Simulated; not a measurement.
NaB24N24 (cell charge +1, with a compensating background) (cell with a defect)

Input

```
crystal:
  lattice:
    - [-6.2652845342, -3.6172637124, 3.2948837584]
    - [-7.5183414411, 1.446905485, -3.2948837584]
    - [-2.5061138137, -7.2345274247, -3.2948837584]
  atoms:
    - { symbol: B, position: [0.9958930776, 0.0004684523, 0.0020446122] }
    - { symbol: B, position: [0.8223582772, 0.7967795448, 0.0485726782] }
    - { symbol: B, position: [0.8225033354, 0.0468799549, 0.7982730118] }
    - { symbol: B, position: [0.6511151106, 0.5908079007, 0.0933381181] }
    - { symbol: B, position: [0.167366816, 0.2053870815, 0.9570938012] }
    - { symbol: B, position: [0.6182121832, 0.8638761341, 0.8654656379] }
    - { symbol: B, position: [0.1879633727, 0.4432088649, 0.6954476117] }
    - { symbol: B, position: [0.6513348755, 0.0915989759, 0.5922600512] }
    - { symbol: B, position: [0.187835507, 0.6939381509, 0.4448483455] }
    - { symbol: B, position: [0.1672621614, 0.9555729543, 0.2070215631] }
    - { symbol: B, position: [0.4939707379, 0.3763458729, 0.1279244489] }
    - { symbol: B, position: [0.4531073559, 0.6492007926, 0.9049267523] }
    - { symbol: B, position: [1.0200797345, 0.2344343585, 0.7375397862] }
    - { symbol: B, position: [0.4532980425, 0.9032289661, 0.6506615242] }
    - { symbol: B, position: [1.0683890239, 0.454874175, 0.456401262] }
    - { symbol: B, position: [0.4940776855, 0.1262679464, 0.3778815136] }
    - { symbol: B, position: [1.0198962307, 0.7360842753, 0.2361188788] }
    - { symbol: B, position: [0.3247507775, 0.4192106151, 0.9212224023] }
    - { symbol: B, position: [0.318855831, 0.6732535424, 0.6748257359] }
    - { symbol: B, position: [0.8556626766, 0.2740584845, 0.5267967119] }
    - { symbol: B, position: [0.324712002, 0.919644406, 0.4208054665] }
    - { symbol: B, position: [0.8555297159, 0.5253093393, 0.2757235477] }
    - { symbol: B, position: [0.6734386229, 0.3264759442, 0.3280584535] }
    - { symbol: B, position: [0.3313262211, 0.1650311602, 0.1666232206] }
    - { symbol: "N", position: [0.1523380086, 0.5277156675, 0.5293035653] }
    - { symbol: "N", position: [0.9846902336, 0.3195381099, 0.5713952666] }
    - { symbol: "N", position: [0.9845768927, 0.5698880487, 0.3211819704] }
    - { symbol: "N", position: [0.7760111213, 0.138194473, 0.6394936528] }
    - { symbol: "N", position: [0.2762734826, 0.7623819792, 0.5143365387] }
    - { symbol: "N", position: [0.7976905979, 0.3739192939, 0.3754999261] }
    - { symbol: "N", position: [0.2750938242, 0.0130129176, 0.2646588627] }
    - { symbol: "N", position: [0.7757529383, 0.638062565, 0.1399587525] }
    - { symbol: "N", position: [0.2751751808, 0.2630262561, 0.0145570028] }
    - { symbol: "N", position: [0.2763552066, 0.5126980285, 0.7639354084] }
    - { symbol: "N", position: [0.5706314574, 0.9548414889, 0.7053450741] }
    - { symbol: "N", position: [0.6092302102, 0.1792552238, 0.4312547843] }
    - { symbol: "N", position: [0.1238081281, 0.7950717782, 0.2971703097] }
    - { symbol: "N", position: [0.6090826487, 0.4297522566, 0.1809472747] }
    - { symbol: "N", position: [0.1071296314, 0.0557589634, 0.057336454] }
    - { symbol: "N", position: [0.5703813825, 0.7038988203, 0.9566084831] }
    - { symbol: "N", position: [0.1239731402, 0.2954762637, 0.7965667582] }
    - { symbol: "N", position: [0.424721564, 0.9825072969, 0.483188868] }
    - { symbol: "N", position: [0.4440759978, 0.2200136664, 0.2216161642] }
    - { symbol: "N", position: [0.9433539804, 0.8455948728, 0.0978320585] }
    - { symbol: "N", position: [0.4245821844, 0.4816693962, 0.9842067429] }
    - { symbol: "N", position: [0.943515042, 0.0961508699, 0.8470810833] }
    - { symbol: "N", position: [0.7506096384, 0.9049328138, 0.9065143336] }
    - { symbol: "N", position: [0.4045327768, 0.744710494, 0.7463058144] }
    - { symbol: Na, position: [0.7740813566, 0.6416430629, 0.6436072154] }
  host:
    lattice:
      - [1.2530569068, 0.7234527425, 3.2948837584]
      - [-1.2530569068, 0.7234527425, 3.2948837584]
      - [0.0, -1.446905485, 3.2948837584]
    atoms:
      - { symbol: B, position: [0.9996975441, 0.9996975441, 0.9996975441] }
      - { symbol: "N", position: [0.3327354559, 0.3327354559, 0.3327354559] }
total_charge: 1
basis:
  ecutwfc: 420
  xc_grid: 2
kpoints:
  mp_grid: { grid: [2, 2, 2], shift: [0.5, 0.5, 0.5] }
hamiltonian:
  xc: pbe
  dispersion: d3bj
scf:
  occupations: { method: gaussian, width: 0.01 }
output:
  forces: true
  stress: false
  eigenvalues: true
  charged_corrections:
    defect_position: [0.71875, 0.5703125, 0.6484375]
    epsilon: [[6.5997, 0.0, 0.0], [0.0, 6.5997, 0.0], [0.0, 0.0, 3.0904]]
  write_density: true
  write_potential: true
  elf: true
  volumetric_format: npy
relax:
  adjacent_minimum: "off"
  f_tol: 0.025
  max_steps: 45
```

Run with:

```sh
dft run input.yaml --threads 4 --pin off --max-ram 6144MiB --backend cpu --events-out ev --progress --plain --runs-dir out
```

The fields are those of the relaxed geometry.

Method: DFT PBE+D3(BJ), scalar-relativistic, plane waves, PAW.

Q: What will maps of the valence pseudo-density and electron localisation function show?

A: B–N (1.45 Å): ρ is about 1.8 e/Å³ halfway; the ELF peaks at about 0.95 between the atoms; a shared but strongly polarised pair.
Na–N (2.40 Å): the density is about 0.19 e/Å³ at the midpoint; the ELF peaks at about 0.80 in the valence shell of N, 0.7 Å from its nucleus, and is about 0.20 at the midpoint (a closed-shell, largely ionic contact).

Q: Metal or insulator at this level of theory?

A: It is gapped, with a Kohn–Sham gap of 4.3 eV at the computed k-points (the band edges may lie off the mesh, which would make the gap smaller).

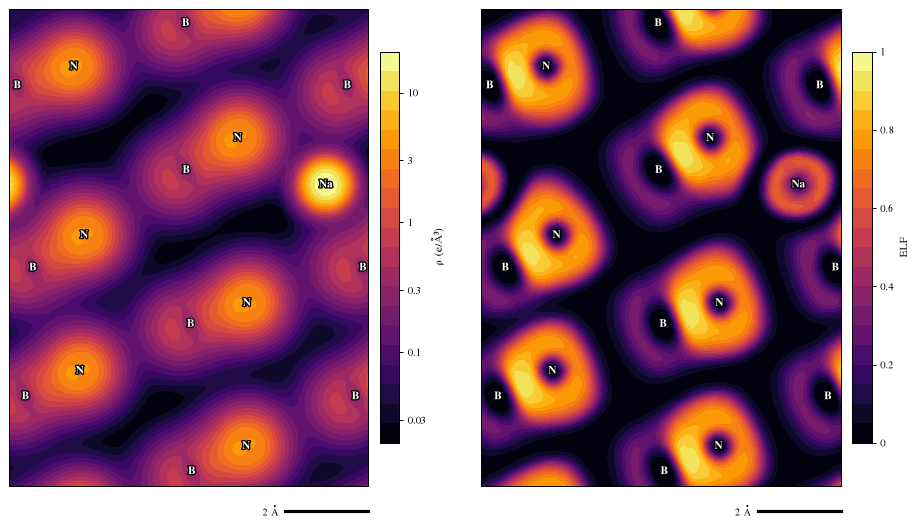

Computed valence pseudo-density and electron localisation function on the (011̄) plane of the calculation cell, in this order. 

The density is the valence pseudo-density of a PAW calculation; it isn't the true density close to the nuclei.

Run time: the PBE+D3(BJ) relaxation behind this (49 atoms in its input) took 57 s (wall time) on 4 threads of Arm Neoverse V1, with a peak memory of 1.5 GiB. The machine was shared, and the program was a development build.
